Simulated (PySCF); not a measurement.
## A series of single points on BaS

System: BaS (Fm-3m, 2 atoms in the cell).
Method: Kohn-Sham DFT of a periodic cell in Gaussian orbitals, LDA, DZVP-MOLOPT-SR/GTH-PBE, no spin polarisation (PySCF 2.14.0).

The 7 runs differ only in the geometry, by an even scaling of the cell at fixed fractional positions. The structure derives from an entry of the Crystallography Open Database.

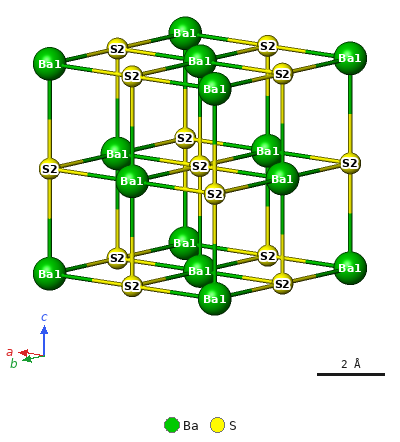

Figure 1. The structure of run 4 (ball-and-stick view of the cell 4 times as large as that of the calculation, set on its symmetry axes, seen at an oblique angle; atoms are numbered from 1 in the order of the input). An atom can appear more than once, as a periodic image.

## The input of run 4
```python
import json
import numpy as np
from pyscf.pbc import gto, scf, dft, df
from pyscf.pbc.tools import pyscf_ase
import spglib
from ase import Atoms
from ase.io import read

conv = read('BaS.cif')
a, x, z = spglib.find_primitive((conv.cell[:], conv.get_scaled_positions(), conv.numbers), symprec=1e-4)
atoms = Atoms(z, cell=a, scaled_positions=x, pbc=True)
cell = pyscf_ase.cell_from_ase(atoms)
cell.basis = {'Ba': 'DZVP-MOLOPT-SR-GTH-q10', 'S': 'DZVP-MOLOPT-SR-GTH-q6'}
cell.pseudo = {'Ba': 'GTH-PBE-q10', 'S': 'GTH-PBE-q6'}
cell.ke_cutoff = 66  # hartree
cell.exp_to_discard = 0.02
cell.precision = 1e-08
cell.space_group_symmetry = True
cell.symmorphic = False
cell.max_memory = 5880  # MB
cell.verbose = 4
cell.build()

res = {}
kpts = cell.make_kpts([4, 4, 4], space_group_symmetry=True, time_reversal_symmetry=True)
cell.space_group_symmetry = False  # the mesh holds the operations; no search on the supercells of the integral code
mf = dft.KRKS(cell, kpts, xc='LDA_X,LDA_C_PW')
mf = mf.multigrid_numint()
mf = mf.smearing(sigma=0.00183747, method='fermi')  # hartree
mf.conv_tol = 1e-07
mf.max_cycle = 60

atoms.calc = pyscf_ase.PySCF(method=mf)
print('ASE energy = %.8f eV' % atoms.get_potential_energy())
mf = atoms.calc.method_scan
res.update(converged=bool(mf.converged), e_tot=mf.e_tot, nelec=cell.nelectron, nao=cell.nao, mesh=list(map(int, cell.mesh)), a=cell.lattice_vectors().tolist(), coords=cell.atom_coords().tolist(),
           mo_energy=[np.real(x).tolist() for x in mf.mo_energy], mo_occ=[np.real(x).tolist() for x in mf.mo_occ])
res.update(e_free=mf.e_free, e_zero=mf.e_zero)
res.update(kpts=kpts.kpts_scaled_ibz.tolist(), weights=kpts.weights_ibz.tolist())
res['parts'] = {k: float(np.real(v)) for k, v in mf.scf_summary.items() if np.isscalar(v)}
json.dump(res, open('results.json', 'w'))
if not mf.converged:
    raise SystemExit('SCF not converged')

print('levels (eV)')
for i, kp in enumerate(res['kpts'][:40]):
    print('k %7.4f %7.4f %7.4f  ' % tuple(kp), ' '.join('%.3f' % (x * 27.211386) for x in res['mo_energy'][i][:13]))

mf = mf.to_khf()  # unfold to the whole mesh
kpts = mf.kpts
# Mulliken populations
dm, s = np.asarray(mf.make_rdm1()), np.asarray(mf.get_ovlp())
sites = cell.aoslice_by_atom()[:, 2:]
tot = np.einsum('kij,kji->i', dm, s).real / len(kpts)
res['mulliken'] = [cell.atom_charge(i) - tot[a0:a1].sum() for i, (a0, a1) in enumerate(sites)]
print('Mulliken charges', np.round(res['mulliken'], 5))
res['done'] = True
json.dump(res, open('results.json', 'w'))
```

## File BaS.cif of run 4
```
data_BaS
_cell_length_a 6.38750000
_cell_length_b 6.38750000
_cell_length_c 6.38750000
_cell_angle_alpha 90.00000000
_cell_angle_beta 90.00000000
_cell_angle_gamma 90.00000000
_space_group_name_H-M_alt 'Fm-3m'
_space_group_name_Hall '-F 4 2 3'
_space_group_IT_number 225
loop_
_space_group_symop_operation_xyz
'x,y,z'
'-x,-y,-z'
'-y,x,z'
'y,-x,-z'
'-x,-y,z'
'x,y,-z'
'y,-x,z'
'-y,x,-z'
'x,-y,-z'
'-x,y,z'
'-y,-x,-z'
'y,x,z'
'-x,y,-z'
'x,-y,z'
'y,x,-z'
'-y,-x,z'
'z,x,y'
'-z,-x,-y'
'z,-y,x'
'-z,y,-x'
'z,-x,-y'
'-z,x,y'
'z,y,-x'
'-z,-y,x'
'-z,x,-y'
'z,-x,y'
'-z,-y,-x'
'z,y,x'
'-z,-x,y'
'z,x,-y'
'-z,y,x'
'z,-y,-x'
'y,z,x'
'-y,-z,-x'
'x,z,-y'
'-x,-z,y'
'-y,z,-x'
'y,-z,x'
'-x,z,y'
'x,-z,-y'
'-y,-z,x'
'y,z,-x'
'-x,-z,-y'
'x,z,y'
'y,-z,-x'
'-y,z,x'
'x,-z,y'
'-x,z,-y'
'x,y+1/2,z+1/2'
'-x,-y+1/2,-z+1/2'
'-y,x+1/2,z+1/2'
'y,-x+1/2,-z+1/2'
'-x,-y+1/2,z+1/2'
'x,y+1/2,-z+1/2'
'y,-x+1/2,z+1/2'
'-y,x+1/2,-z+1/2'
'x,-y+1/2,-z+1/2'
'-x,y+1/2,z+1/2'
'-y,-x+1/2,-z+1/2'
'y,x+1/2,z+1/2'
'-x,y+1/2,-z+1/2'
'x,-y+1/2,z+1/2'
'y,x+1/2,-z+1/2'
'-y,-x+1/2,z+1/2'
'z,x+1/2,y+1/2'
'-z,-x+1/2,-y+1/2'
'z,-y+1/2,x+1/2'
'-z,y+1/2,-x+1/2'
'z,-x+1/2,-y+1/2'
'-z,x+1/2,y+1/2'
'z,y+1/2,-x+1/2'
'-z,-y+1/2,x+1/2'
'-z,x+1/2,-y+1/2'
'z,-x+1/2,y+1/2'
'-z,-y+1/2,-x+1/2'
'z,y+1/2,x+1/2'
'-z,-x+1/2,y+1/2'
'z,x+1/2,-y+1/2'
'-z,y+1/2,x+1/2'
'z,-y+1/2,-x+1/2'
'y,z+1/2,x+1/2'
'-y,-z+1/2,-x+1/2'
'x,z+1/2,-y+1/2'
'-x,-z+1/2,y+1/2'
'-y,z+1/2,-x+1/2'
'y,-z+1/2,x+1/2'
'-x,z+1/2,y+1/2'
'x,-z+1/2,-y+1/2'
'-y,-z+1/2,x+1/2'
'y,z+1/2,-x+1/2'
'-x,-z+1/2,-y+1/2'
'x,z+1/2,y+1/2'
'y,-z+1/2,-x+1/2'
'-y,z+1/2,x+1/2'
'x,-z+1/2,y+1/2'
'-x,z+1/2,-y+1/2'
'x+1/2,y,z+1/2'
'-x+1/2,-y,-z+1/2'
'-y+1/2,x,z+1/2'
'y+1/2,-x,-z+1/2'
'-x+1/2,-y,z+1/2'
'x+1/2,y,-z+1/2'
'y+1/2,-x,z+1/2'
'-y+1/2,x,-z+1/2'
'x+1/2,-y,-z+1/2'
'-x+1/2,y,z+1/2'
'-y+1/2,-x,-z+1/2'
'y+1/2,x,z+1/2'
'-x+1/2,y,-z+1/2'
'x+1/2,-y,z+1/2'
'y+1/2,x,-z+1/2'
'-y+1/2,-x,z+1/2'
'z+1/2,x,y+1/2'
'-z+1/2,-x,-y+1/2'
'z+1/2,-y,x+1/2'
'-z+1/2,y,-x+1/2'
'z+1/2,-x,-y+1/2'
'-z+1/2,x,y+1/2'
'z+1/2,y,-x+1/2'
'-z+1/2,-y,x+1/2'
'-z+1/2,x,-y+1/2'
'z+1/2,-x,y+1/2'
'-z+1/2,-y,-x+1/2'
'z+1/2,y,x+1/2'
'-z+1/2,-x,y+1/2'
'z+1/2,x,-y+1/2'
'-z+1/2,y,x+1/2'
'z+1/2,-y,-x+1/2'
'y+1/2,z,x+1/2'
'-y+1/2,-z,-x+1/2'
'x+1/2,z,-y+1/2'
'-x+1/2,-z,y+1/2'
'-y+1/2,z,-x+1/2'
'y+1/2,-z,x+1/2'
'-x+1/2,z,y+1/2'
'x+1/2,-z,-y+1/2'
'-y+1/2,-z,x+1/2'
'y+1/2,z,-x+1/2'
'-x+1/2,-z,-y+1/2'
'x+1/2,z,y+1/2'
'y+1/2,-z,-x+1/2'
'-y+1/2,z,x+1/2'
'x+1/2,-z,y+1/2'
'-x+1/2,z,-y+1/2'
'x+1/2,y+1/2,z'
'-x+1/2,-y+1/2,-z'
'-y+1/2,x+1/2,z'
'y+1/2,-x+1/2,-z'
'-x+1/2,-y+1/2,z'
'x+1/2,y+1/2,-z'
'y+1/2,-x+1/2,z'
'-y+1/2,x+1/2,-z'
'x+1/2,-y+1/2,-z'
'-x+1/2,y+1/2,z'
'-y+1/2,-x+1/2,-z'
'y+1/2,x+1/2,z'
'-x+1/2,y+1/2,-z'
'x+1/2,-y+1/2,z'
'y+1/2,x+1/2,-z'
'-y+1/2,-x+1/2,z'
'z+1/2,x+1/2,y'
'-z+1/2,-x+1/2,-y'
'z+1/2,-y+1/2,x'
'-z+1/2,y+1/2,-x'
'z+1/2,-x+1/2,-y'
'-z+1/2,x+1/2,y'
'z+1/2,y+1/2,-x'
'-z+1/2,-y+1/2,x'
'-z+1/2,x+1/2,-y'
'z+1/2,-x+1/2,y'
'-z+1/2,-y+1/2,-x'
'z+1/2,y+1/2,x'
'-z+1/2,-x+1/2,y'
'z+1/2,x+1/2,-y'
'-z+1/2,y+1/2,x'
'z+1/2,-y+1/2,-x'
'y+1/2,z+1/2,x'
'-y+1/2,-z+1/2,-x'
'x+1/2,z+1/2,-y'
'-x+1/2,-z+1/2,y'
'-y+1/2,z+1/2,-x'
'y+1/2,-z+1/2,x'
'-x+1/2,z+1/2,y'
'x+1/2,-z+1/2,-y'
'-y+1/2,-z+1/2,x'
'y+1/2,z+1/2,-x'
'-x+1/2,-z+1/2,-y'
'x+1/2,z+1/2,y'
'y+1/2,-z+1/2,-x'
'-y+1/2,z+1/2,x'
'x+1/2,-z+1/2,y'
'-x+1/2,z+1/2,-y'
loop_
_atom_site_label
_atom_site_type_symbol
_atom_site_symmetry_multiplicity
_atom_site_Wyckoff_symbol
_atom_site_fract_x
_atom_site_fract_y
_atom_site_fract_z
_atom_site_occupancy
Ba1 Ba 4 a 0.0000000000 0.0000000000 0.0000000000 1
S1 S 4 b 0.5000000000 0.0000000000 0.0000000000 1
```

Command:
```bash
OMP_NUM_THREADS=4 python -u run.py > log
```

Lattice vectors (Å) and fractional positions of run 4:
```
   0.000000    3.193750    3.193750
   3.193750    0.000000    3.193750
   3.193750    3.193750    0.000000
Ba  0.000000  0.000000  0.000000
S   0.500000  0.500000  0.500000
```

Run 3 has the same physical settings and fractional positions; its lattice vectors (Å) are:
```
   0.000000    3.172315    3.172315
   3.172315    0.000000    3.172315
   3.172315    3.172315    0.000000
```

## Results, with one run withheld

```csv
run,volume per atom (Å³),"free energy per atom, from the lowest run given (meV)",gap on the mesh (eV)
1,30.622,9.04,2.42
2,31.273,1.48,2.47
3,31.925,?,?
4,32.576,0.00,2.57
5,33.228,5.14,2.62
6,33.879,13.65,2.65
7,34.531,25.18,2.69
```

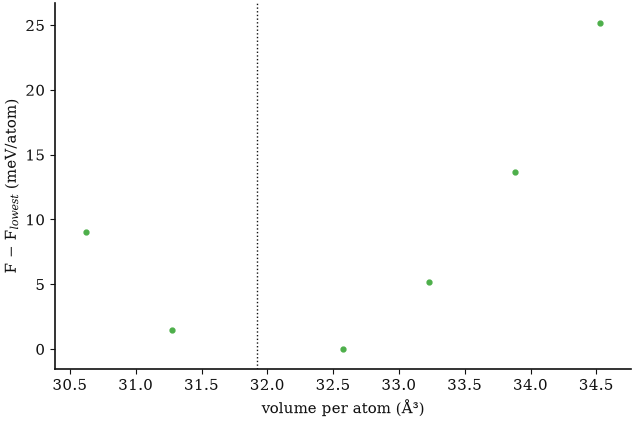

Figure 2. Free energy per atom of the runs given; the dotted line marks run 3.

Fit the runs given and predict run 3.

A cubic polynomial in V^(−2/3) (the Birch–Murnaghan form), fitted to the 6 runs given, misses them by under 0.01 meV per atom. With x = V^(−2/3) − 0.09792 Å⁻², it reads F = 0.31948 − 2814 x + 1.1334e+06 x² + 2.9731e+06 x³ (meV per atom). At run 3 it gives −1.37 meV per atom, and the run itself gives −1.37. The fit has its minimum at 32.028 Å³ per atom, where V d²F/dV² gives 50 GPa: the bulk modulus at this level, since symmetry fixes the shape and the positions. The gap on the mesh goes, without turning, from 2.42 eV in run 1 to 2.69 eV in run 7; run 3 has 2.53 eV. These are gaps of this functional on this mesh, which can miss the band edges; they aren't the measured gap.

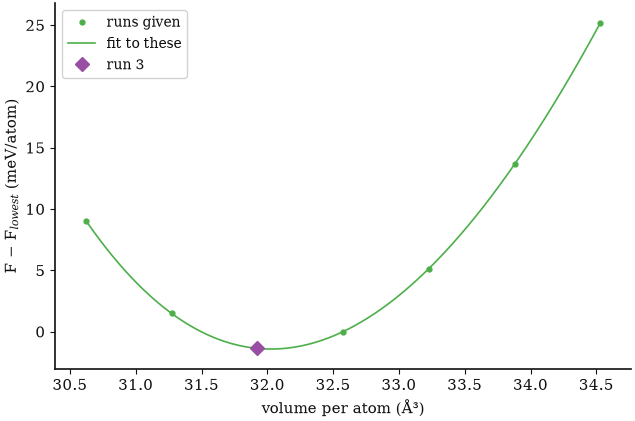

Figure 3. The fit and the withheld run.

## Output, shortened to warnings, some set-up lines, iterations and results (run 3)
```
k-points in IBZ                         weights
k-points in IBZ                         weights
k-points in IBZ                         weights
[...]
cycle= 1 E= -35.6214649363994  delta_E= -0.0437  |g|=  3.2  |ddm|= 23.1
cycle= 2 E= -35.5124182585956  delta_E= 0.109  |g|= 5.06  |ddm|= 16.2
cycle= 3 E= -35.7454712662194  delta_E= -0.233  |g|= 0.119  |ddm|= 10.1
cycle= 4 E= -35.7456456067864  delta_E= -0.000174  |g|= 0.00682  |ddm|= 0.359
cycle= 5 E= -35.7456462060959  delta_E= -5.99e-07  |g|= 0.00195  |ddm|= 0.029
cycle= 6 E= -35.7456462412196  delta_E= -3.51e-08  |g|= 0.000104  |ddm|= 0.0062
    sigma = 0.00183747  Optimized mu = 0.273601653233  entropy = 5.97092769443e-11
nelec by numeric integration = 15.99999999999767
    Total E(T) = -35.7456462410262  Free energy = -35.7456462410263  E0 = -35.7456462410262
Extra cycle  E= -35.7456462410262  delta_E= 1.93e-10  |g|= 0.000173  |ddm|= 0.000547
converged SCF energy = -35.7456462410262
ASE energy = -972.68857840 eV
levels (eV)
k  0.0000  0.0000  0.0000   -19.777 -4.903 -4.903 -4.903 -4.125 6.177 6.177 6.177 9.647 10.571 10.571 10.571 11.207
k -0.0000 -0.0000  0.2500   -19.750 -5.711 -4.926 -4.926 -3.260 4.896 5.457 5.457 10.515 11.449 11.449 11.614 12.946
k -0.0000 -0.0000  0.5000   -19.723 -6.154 -4.948 -4.948 -2.745 4.030 4.944 4.944 12.136 12.226 12.753 12.753 15.335
k -0.0000 -0.0000  0.7500   -19.750 -5.711 -4.926 -4.926 -3.260 4.896 5.457 5.457 10.515 11.449 11.449 11.614 12.946
k  0.0000  0.2500 -0.0000   -19.750 -5.711 -4.926 -4.926 -3.260 4.896 5.457 5.457 10.515 11.449 11.449 11.614 12.946
k  0.0000  0.2500  0.2500   -19.742 -5.567 -5.015 -5.015 -3.460 4.746 5.992 5.992 9.564 10.772 11.707 12.273 12.273
k -0.0000  0.2500  0.5000   -19.716 -5.816 -5.154 -5.039 -3.290 4.855 5.340 5.450 9.961 12.355 13.218 13.246 13.555
k -0.0000  0.2500  0.7500   -19.724 -5.884 -5.160 -4.950 -3.056 4.427 5.042 5.657 10.841 11.577 12.182 12.706 14.475
k  0.0000  0.5000 -0.0000   -19.723 -6.154 -4.948 -4.948 -2.745 4.030 4.944 4.944 12.136 12.226 12.753 12.753 15.335
k  0.0000  0.5000  0.2500   -19.716 -5.816 -5.154 -5.039 -3.290 4.855 5.340 5.450 9.961 12.355 13.218 13.246 13.555
k  0.0000  0.5000  0.5000   -19.708 -5.469 -5.126 -5.126 -4.031 5.628 6.045 6.045 8.702 12.126 12.248 13.773 13.773
k -0.0000  0.5000  0.7500   -19.716 -5.816 -5.154 -5.039 -3.290 4.855 5.340 5.450 9.961 12.355 13.218 13.246 13.555
k  0.0000  0.7500 -0.0000   -19.750 -5.711 -4.926 -4.926 -3.260 4.896 5.457 5.457 10.515 11.449 11.449 11.614 12.946
k  0.0000  0.7500  0.2500   -19.724 -5.884 -5.160 -4.950 -3.056 4.427 5.042 5.657 10.841 11.577 12.182 12.706 14.475
k  0.0000  0.7500  0.5000   -19.716 -5.816 -5.154 -5.039 -3.290 4.855 5.340 5.450 9.961 12.355 13.218 13.246 13.555
k  0.0000  0.7500  0.7500   -19.742 -5.567 -5.015 -5.015 -3.460 4.746 5.992 5.992 9.564 10.772 11.707 12.273 12.273
k  0.2500  0.0000  0.0000   -19.750 -5.711 -4.926 -4.926 -3.260 4.896 5.457 5.457 10.515 11.449 11.449 11.614 12.946
k  0.2500  0.0000  0.2500   -19.742 -5.567 -5.015 -5.015 -3.460 4.746 5.992 5.992 9.564 10.772 11.707 12.273 12.273
k  0.2500 -0.0000  0.5000   -19.716 -5.816 -5.154 -5.039 -3.290 4.855 5.340 5.450 9.961 12.355 13.218 13.246 13.555
k  0.2500 -0.0000  0.7500   -19.724 -5.884 -5.160 -4.950 -3.056 4.427 5.042 5.657 10.841 11.577 12.182 12.706 14.475
[...]
```

Timing: 7 timed runs behind this (inputs of 2 atoms) took 91 s to 2.2 min of wall time each (median 1.8 min), on 4 threads of Intel Xeon Platinum 8375C (Ice Lake). The hosts were shared with other jobs.
